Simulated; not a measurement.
## Run report: BN, geometry relaxation (part 3 of 3)

BN (2 atoms in the cell); DFT LDA, scalar-relativistic, plane waves, PAW, no spin polarisation; cutoff 420 eV, 12×12×12 k-mesh, fixed occupations. The structure derives from a Materials Project entry. It belongs to a series of runs on one base structure; here: relaxed at 50 GPa.

Geometry of the input (Å; fractional positions):
```
2.4772  0.0024  -0.2377
-1.2293  2.1507  0.2377
-0.9330  -0.8974  3.2825
B  0.9911  0.9915  -0.0060
N  0.6570  0.3244  0.9928
```

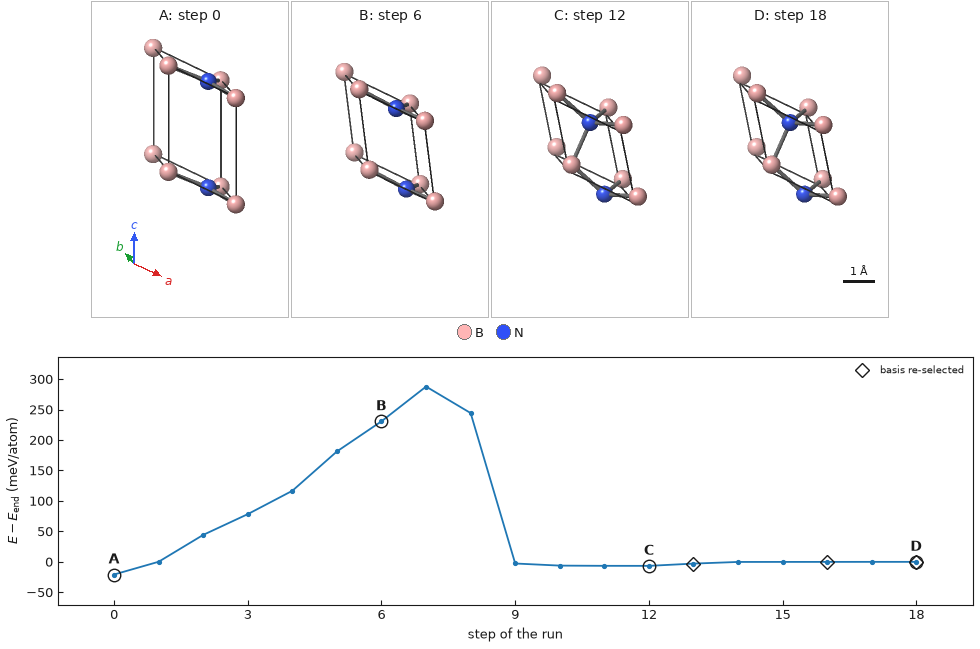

Fig. 1: Frames of the relaxation (ball-and-stick view of the cell of the calculation, seen slightly off an axis) above the curves, on which the letters mark them (the first geometry is step 0 here and step 1 in the log).

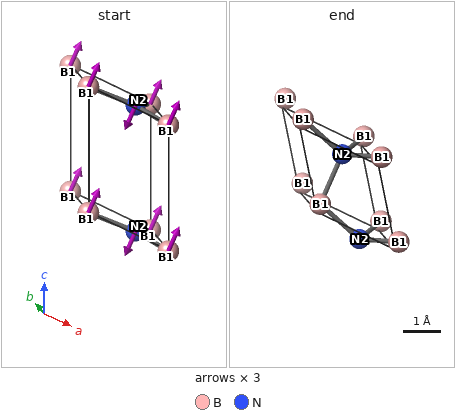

Fig. 2: Before (left) and after (right) the relaxation, at one scale (ball-and-stick view of the cell of the calculation, seen slightly off an axis). The pink arrows give the displacements (without the part carried along by the change of the cell), magnified 3 times. After 15 geometry steps the energy has risen by 20.8 meV per atom. With the target pressure of 50 GPa, the enthalpy E + pV changes by −1061 meV per atom. Pressure: 0.00 GPa at the start and 50.00 GPa at the end. 2 further SCFs at an unchanged geometry re-selected the plane-wave basis for the new cell. The largest moves relative to the cell, 0.25 Å, are those of B1 and N2. Largest moves by element: B 0.25 Å, N 0.25 Å. The drawn cell changes as follows: a = b 2.489 → 2.446 Å (−1.7 %), c 3.529 → 2.446 Å (−30.7 %), β 110.6° → 120.0°; the volume changes by −40.1 %. Distances before and after: B1–N2 3.219 → 1.498 Å. New near contacts form: B1–N2 (3.22 → 1.50 Å). Among the angles that change: N2–B1–N2 120.0° → 109.5°, B1–N2–B1 120.0° → 109.5°. The space group (tolerance 0.01 Å) goes from R3m (No. 160) to F-43m (No. 216). The energy change given includes the shifts at the re-selections in mid-walk, which come without any move. A last SCF at the same geometry on a re-selected plane-wave basis shifts the energy by next to nothing (0.0 meV per atom). (Atoms are counted from 1 in the order of the input.)

```
basis re-selected at this cell: Δ(F+E_penalty+E_count) = -1.688e-10 eV, ΔP = +0.000 GPa vs the last step (what re-selecting the basis moved, of the pressure what is left beyond the Pulay correction that the steps carried, after the strain that the cell walked since its last selection, with what the two solves' SCF thresholds leave and, on support functions, any second-order correction that the steps lacked; it is no measure of the basis error at this ecutwfc). This SCF's stress stands 1.08e-4 GPa from its target on what of the cell is left free (relax.cell.stress_tol is 2.00e-2 GPa) and its largest allowed force component is 7.99e-6 eV/Å (relax.f_tol is 1.00e-3 eV/Å): within both
SCF converged after 4 iterations
Free energy (F): -526.306559 eV
Harris-Foulkes:  -526.306559 eV  (|F-HF|=1.14e-13)
Internal energy: -526.306559 eV  (E = F + TS)
E sigma→0 (E₀):  -526.306559 eV
Fermi energy:    13.165265 eV
--- Per-component energies (eV) ---
  E_band       = 37.111063
  E_kinetic    = 193.421254
  E_local      = -163.735154  (includes V_loc(G=0)·N_el)
  E_nonlocal   = 59.953654
  E_hartree    = 45.295606
  E_xc         = -94.585073
  E_vxc        = -118.157663  (∫ρ·V_xc dr)
  E_paw        = -192.289439  (= ΣΔE_a)
  E_vpaw       = -24.962337  (= ΣTr[D̂ρ^β])
  E_aug_tail   = 0.000096  (compensation charges beyond the density's cutoff)
  E_ewald      = -374.493382
  E_core_change = 0.125878  (= ΣΔE_core)
  E_smearing   = -0.000000  (= −TS)
  E_closure    = -0.000000  (closes the sum)
  Σ components = -526.306559   (vs F -526.306559, Δ=0.00e0)
--- Forces (eV/Å), atoms counted from 1 ---
  atom   1  B     -0.00000128     0.00000074    -0.00000794
  atom   2  N      0.00000124    -0.00000072     0.00000803
  max |Σ_I F_I| component: 9.44e-8 eV/Å
--- Stress (GPa, compression-positive) ---
       49.999923      -0.000018      -0.000001
       -0.000018      49.999903       0.000001
       -0.000001       0.000000      49.999985
  P = ⅓ Tr σ = 49.9999 GPa (499.999 kbar)
--- Band table (eV; the first three rows and the last of 476) ---
  k-point 0: bands = ["-8.4827", "13.1653", "13.1653", "13.1653", "22.4865", "22.4865", "22.4865", "25.7917"]
  k-point 1: bands = ["-8.2950", "12.1724", "12.9548", "12.9548", "22.8031", "22.8031", "22.8721", "26.2590"]
  k-point 2: bands = ["-7.7375", "9.8764", "12.4467", "12.4467", "23.5272", "23.5272", "23.5490", "27.3726"]
  k-point 475: bands = ["-1.9916", "3.3737", "7.5471", "7.5471", "17.6749", "23.0785", "32.9471", "32.9471"]
--- Relaxed structure (16 steps of the walk, 16 accepted, 3 SCFs on fresh bases) ---
  F+E_penalty+E_count = -526.30655899 eV   max|allowed force component| = 7.988e-6 eV/Å   (the final SCF, on the basis selected at the relaxed cell)
  cell:  # Å, volume = 10.3510 Å³
    - [2.435000827122673, 0.002413106227219221, -0.23418190778866385]
    - [-1.208334462904267, 2.1140382118636176, 0.23419283004319727]
    - [-1.0295321655748948, -0.8170130428813329, 2.0631600299462174]
  atoms:
    - { symbol: B, position: [1.0740745432172234, 1.032942016891354, 0.11840256010857647] }
    - { symbol: N, position: [0.5740744567827768, 0.28294198310864643, 0.8684024398914234] }
```

### Trajectory as extended XYZ (Å, eV, eV/Å), 19 frames, from step=1 to step=19
```
2
Lattice="2.4772 0.0024 -0.2377 -1.2293 2.1507 0.2377 -0.9330 -0.8974 3.2825" Properties=species:S:1:pos:R:3:forces:R:3 step=1 energy=-526.34807 pressure_GPa=0.00
B     1.2420    2.1401   -0.0197    0.0000   0.0000   0.0000
N     0.3024   -0.1917    3.1799    0.0000   0.0000   0.0001
2
Lattice="2.4328 0.0024 -0.2334 -1.2073 2.1121 0.2335 -0.9258 -0.8758 3.1249" Properties=species:S:1:pos:R:3:forces:R:3 step=2 energy=-526.30619 pressure_GPa=16.98
B     1.2198    2.1017   -0.0184    0.0022  -0.0013   0.0224
N     0.2876   -0.1828    3.0245   -0.0022   0.0013  -0.0224
2
Lattice="2.4059 0.0024 -0.2309 -1.1939 2.0887 0.2309 -0.9277 -0.8591 2.9640" Properties=species:S:1:pos:R:3:forces:R:3 step=3 energy=-526.21800 pressure_GPa=30.99
B     1.2065    2.0784   -0.0165    0.0050  -0.0029   0.0513
N     0.2722   -0.1737    2.8647   -0.0050   0.0029  -0.0513
2
Lattice="2.3997 0.0024 -0.2303 -1.1908 2.0834 0.2303 -0.9398 -0.8485 2.8059" Properties=species:S:1:pos:R:3:forces:R:3 step=4 energy=-526.14985 pressure_GPa=38.13
B     1.2037    2.0729   -0.0139    0.0102  -0.0059   0.1057
N     0.2570   -0.1648    2.7063   -0.0102   0.0059  -0.1057
2
Lattice="2.4036 0.0024 -0.2318 -1.1927 2.0868 0.2318 -0.9586 -0.8399 2.6465" Properties=species:S:1:pos:R:3:forces:R:3 step=5 energy=-526.07316 pressure_GPa=42.06
B     1.2071    2.0754    0.0016    0.0026  -0.0015   0.0215
N     0.2389   -0.1544    2.5330   -0.0026   0.0015  -0.0215
2
Lattice="2.4101 0.0024 -0.2319 -1.1960 2.0924 0.2320 -0.9765 -0.8332 2.4863" Properties=species:S:1:pos:R:3:forces:R:3 step=6 energy=-525.94400 pressure_GPa=46.67
B     1.2123    2.0799    0.0220    0.0141  -0.0082   0.1412
N     0.2224   -0.1448    2.3544   -0.0141   0.0082  -0.1412
2
Lattice="2.4124 0.0024 -0.2319 -1.1971 2.0944 0.2319 -0.9870 -0.8285 2.3856" Properties=species:S:1:pos:R:3:forces:R:3 step=7 energy=-525.84505 pressure_GPa=49.54
B     1.2168    2.0800    0.0561    0.0380  -0.0220   0.3927
N     0.2099   -0.1376    2.2209   -0.0380   0.0220  -0.3927
2
Lattice="2.4228 0.0024 -0.2326 -1.2023 2.1035 0.2326 -1.0065 -0.8233 2.2335" Properties=species:S:1:pos:R:3:forces:R:3 step=8 energy=-525.73103 pressure_GPa=54.75
B     1.2245    2.0876    0.0816    0.1631  -0.0945   1.7206
N     0.1933   -0.1281    2.0452   -0.1631   0.0945  -1.7206
2
Lattice="2.4387 0.0026 -0.2341 -1.2100 2.1173 0.2342 -1.0294 -0.8194 2.0787" Properties=species:S:1:pos:R:3:forces:R:3 step=9 energy=-525.81801 pressure_GPa=59.93
B     1.2368    2.0991    0.1248    0.3401  -0.1971   3.5154
N     0.1744   -0.1172    1.8486   -0.3401   0.1971  -3.5154
2
Lattice="2.4229 0.0029 -0.2334 -1.2019 2.1037 0.2334 -1.0219 -0.8148 2.0854" Properties=species:S:1:pos:R:3:forces:R:3 step=10 energy=-526.31192 pressure_GPa=50.29
B     1.2402    2.0794    0.2415   -0.0020   0.0012  -0.1231
N     0.1631   -0.1105    1.7388    0.0020  -0.0012   0.1231
2
Lattice="2.4341 0.0024 -0.2341 -1.2079 2.1133 0.2341 -1.0287 -0.8170 2.0678" Properties=species:S:1:pos:R:3:forces:R:3 step=11 energy=-526.31885 pressure_GPa=50.13
B     1.2450    2.0887    0.2354   -0.0001   0.0001   0.0122
N     0.1623   -0.1101    1.7273    0.0001  -0.0001  -0.0122
2
Lattice="2.4362 0.0024 -0.2343 -1.2089 2.1150 0.2343 -1.0299 -0.8174 2.0649" Properties=species:S:1:pos:R:3:forces:R:3 step=12 energy=-526.31957 pressure_GPa=50.02
B     1.2459    2.0905    0.2349    0.0000   0.0000   0.0000
N     0.1621   -0.1100    1.7249    0.0000   0.0000   0.0000
2
Lattice="2.4362 0.0024 -0.2343 -1.2089 2.1151 0.2343 -1.0300 -0.8174 2.0649" Properties=species:S:1:pos:R:3:forces:R:3 step=13 energy=-526.31968 pressure_GPa=50.00
B     1.2459    2.0905    0.2349    0.0000   0.0000   0.0000
N     0.1621   -0.1100    1.7249    0.0000   0.0000   0.0000
2
Lattice="2.4362 0.0024 -0.2343 -1.2089 2.1151 0.2343 -1.0300 -0.8174 2.0649" Properties=species:S:1:pos:R:3:forces:R:3 step=14 energy=-526.31226 pressure_GPa=48.96
B     1.2459    2.0905    0.2349    0.0000   0.0000  -0.0002
N     0.1621   -0.1100    1.7249    0.0000   0.0000   0.0002
2
Lattice="2.4350 0.0024 -0.2342 -1.2083 2.1141 0.2342 -1.0296 -0.8170 2.0632" Properties=species:S:1:pos:R:3:forces:R:3 step=15 energy=-526.30683 pressure_GPa=49.98
B     1.2454    2.0896    0.2347    0.0003  -0.0002  -0.0005
N     0.1619   -0.1100    1.7235   -0.0003   0.0002   0.0005
2
Lattice="2.4350 0.0024 -0.2342 -1.2083 2.1141 0.2342 -1.0295 -0.8170 2.0632" Properties=species:S:1:pos:R:3:forces:R:3 step=16 energy=-526.30672 pressure_GPa=50.00
B     1.2453    2.0896    0.2347    0.0000   0.0000   0.0000
N     0.1619   -0.1100    1.7235    0.0000   0.0000   0.0000
2
Lattice="2.4350 0.0024 -0.2342 -1.2083 2.1141 0.2342 -1.0295 -0.8170 2.0632" Properties=species:S:1:pos:R:3:forces:R:3 step=17 energy=-526.30666 pressure_GPa=49.98
B     1.2453    2.0896    0.2347    0.0000   0.0000   0.0001
N     0.1619   -0.1100    1.7235    0.0000   0.0000  -0.0001
2
Lattice="2.4350 0.0024 -0.2342 -1.2083 2.1140 0.2342 -1.0295 -0.8170 2.0632" Properties=species:S:1:pos:R:3:forces:R:3 step=18 energy=-526.30656 pressure_GPa=50.00
B     1.2453    2.0895    0.2347    0.0000   0.0000   0.0000
N     0.1619   -0.1100    1.7235    0.0000   0.0000   0.0000
2
Lattice="2.4350 0.0024 -0.2342 -1.2083 2.1140 0.2342 -1.0295 -0.8170 2.0632" Properties=species:S:1:pos:R:3:forces:R:3 step=19 energy=-526.30656 pressure_GPa=50.00
B     1.2453    2.0895    0.2347    0.0000   0.0000   0.0000
N     0.1619   -0.1100    1.7235    0.0000   0.0000   0.0000
```

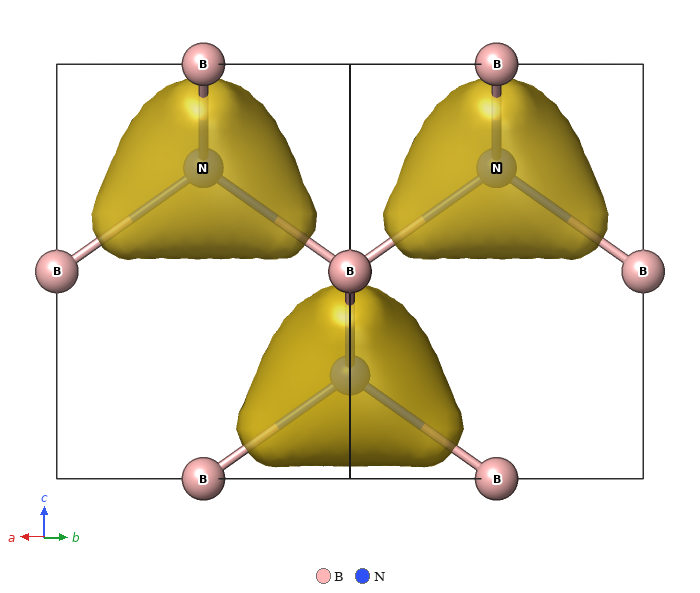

Fig. 3: Isosurface of the valence pseudo-density at 1 e/Å³ (yellow), seen along [110]. Sticks mark near contacts. The outline is the cell set on symmetry axes. At this value the density breaks into separate islands; it holds about 55 % of the electrons treated as valence. On the grid the lowest density along these lines, outside the cores, is 1.4 e/Å³ (B–N, 1.50 Å). The fields are those of the smooth PAW valence density.

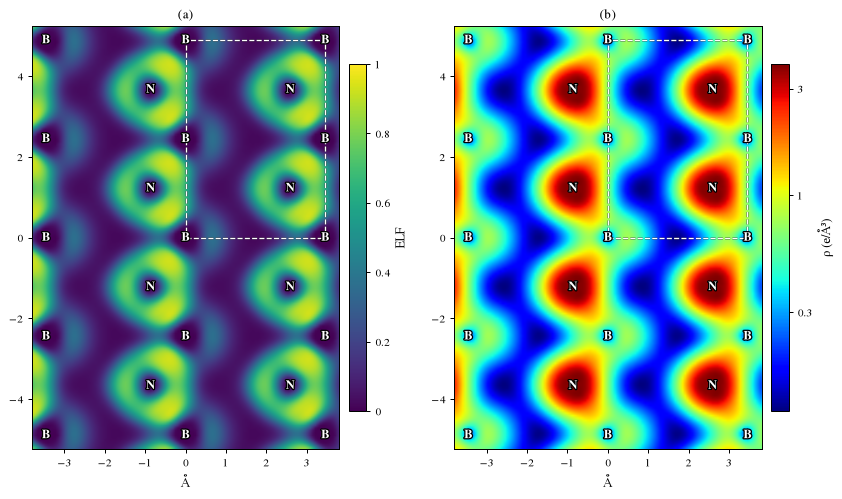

Fig. 4: (a) ELF; (b) valence electron density on the (11̄0) plane of the conventional cell. Atoms in the plane: B and N. Away from the nuclei the density in this plane falls to 0.11 e/Å³ at its lowest.

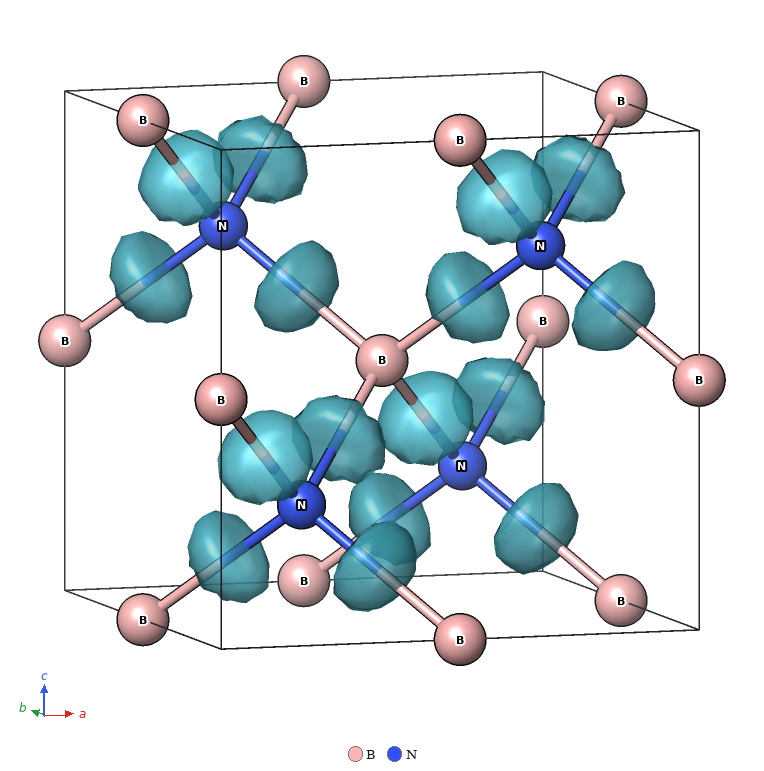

Fig. 5: Isosurface of the ELF at 0.85 (cyan), seen slightly off an axis. Core shells and regions of very low density are left out. Sticks mark near contacts. The outline is the cell set on symmetry axes. Along the contacts the grid gives the following. B–N (1.50 Å): the ELF peaks at about 0.95 between the atoms, which marks a shared but strongly polarised pair.

Timing: the LDA cell relaxation behind this (2 atoms in its input) took 2.7 min on one thread of Arm Neoverse V1, with a peak memory of 0.38 GiB. The command was `dft run input.yaml --threads 1 --pin off --max-ram 3072MiB --backend cpu --events-out ev --progress --plain --runs-dir out`. The host was shared, so the time is rough. The program was a development build.
